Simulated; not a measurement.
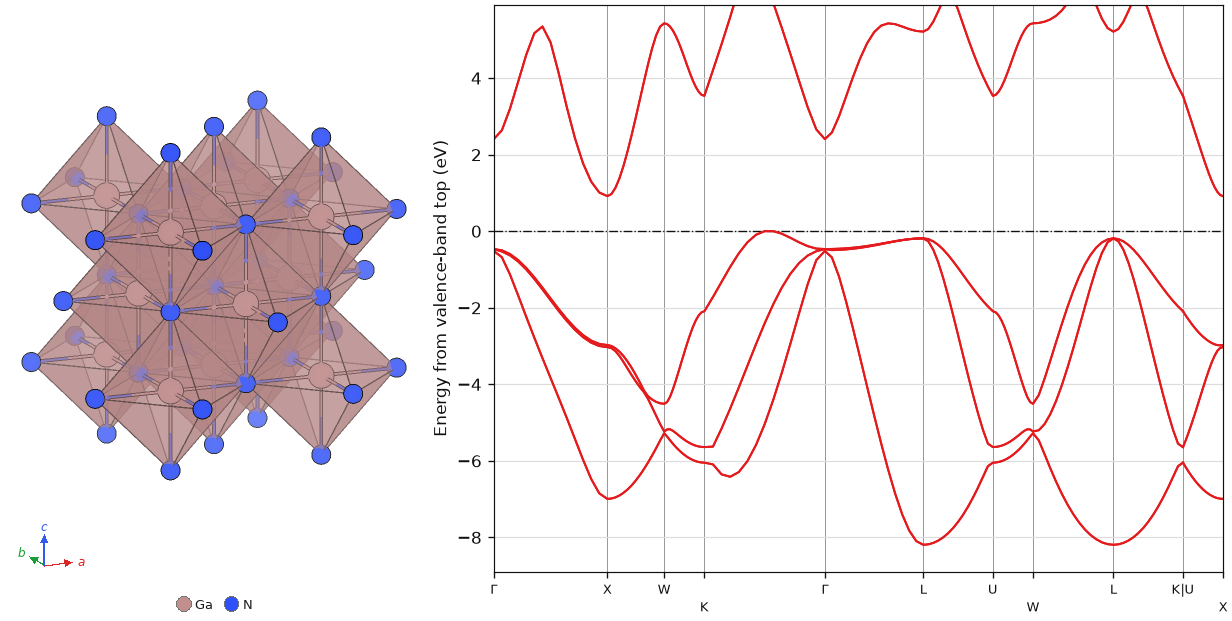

Band structure, beside the structure. Energies are counted from the top of the valence band.

System: rocksalt GaN, space group Fm-3m, 2 atoms in the primitive cell.

```cif
data_structure
_symmetry_space_group_name_H-M 'Fm-3m'
_symmetry_Int_Tables_number 225
_cell_length_a 4.2705
_cell_length_b 4.2705
_cell_length_c 4.2705
_cell_angle_alpha 90.000
_cell_angle_beta 90.000
_cell_angle_gamma 90.000
_cell_volume 77.88
loop_
_atom_site_label
_atom_site_type_symbol
_atom_site_symmetry_multiplicity
_atom_site_Wyckoff_symbol
_atom_site_fract_x
_atom_site_fract_y
_atom_site_fract_z
_atom_site_occupancy
Ga1 Ga 4 a 0.00000 0.00000 0.00000 1
N1 N 4 b 0.50000 0.00000 0.00000 1
```

Computed with an electronic-structure code: r2SCAN, built-in PAW, spin-orbit coupling, no magnetisation, 8×8×8 k mesh, 500 eV cutoff, Fermi-Dirac smearing of 0.05 eV.

What does the band structure say about the gap?

Answer. The bands leave a gap. The gap along this path is 0.91 eV and indirect, from the valence-band top between K and Γ to the conduction-band bottom at X; the smallest direct gap is 2.87 eV, at Γ.

What are the direct gaps at L, Γ and U?

Answer. The direct gaps are 5.40 eV at L, 2.87 eV at Γ and 5.63 eV at U.

The PAW data sets were made with another functional. LDA, GGA and most meta-GGA functionals understate gaps. The cell is at −9 GPa in this functional. The usual form of GaN is wurtzite.

Cost: the r2SCAN band structure with spin-orbit coupling behind this (2 atoms in its input) needed 15 s of wall time on 2 threads of Arm Neoverse V2, with a peak memory of 0.44 GiB. The command was `dft run input.yaml --threads 2 --pin off --max-ram 5632MiB --backend cpu --events-out ev --progress --plain --runs-dir out`. The host was shared, and the program was a development build.
